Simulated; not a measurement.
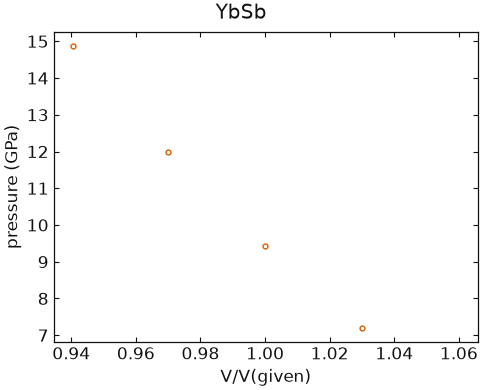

The figure shows the pressure against V/V(given) for YbSb, space group Fm-3m (No. 225).

Cell as given: a = 4.187 Å, b = 4.187 Å, c = 4.187 Å, α = 60.00°, β = 60.00°, γ = 60.00°; 2 atoms.

Computed with an electronic-structure code: periodic Kohn-Sham DFT of a crystal at fixed atoms, scaled to the stated factor times the given cell; pressure positive in compression. Level: PBE.

```tsv
setting	value
method	frozen-core PAW
relativity	scalar
k mesh	10×10×10
occupations	Fermi–Dirac
smearing width	0.08 eV
wave cutoff	420 eV
PAW set	soft_2
```

V(given) is 25.96 Å³/atom.

The point at V/V(given) 1.060 is left out of the plot. What does the calculation give there?

| V/V(given) | pressure (GPa) |
| --- | --- |
| 1.060 | 5.261 |

Note: no spin-orbit coupling on heavy atoms; open f shell, the state may not be the lowest; the volumes run don't bracket the minimum of the energy, so any equilibrium value is extrapolated.

Run times: 5 timed runs behind this (inputs of 2 atoms) took 5.5 to 14 s of wall time each (median 5.6 s), on one thread (processor not recorded). The program was a development build.
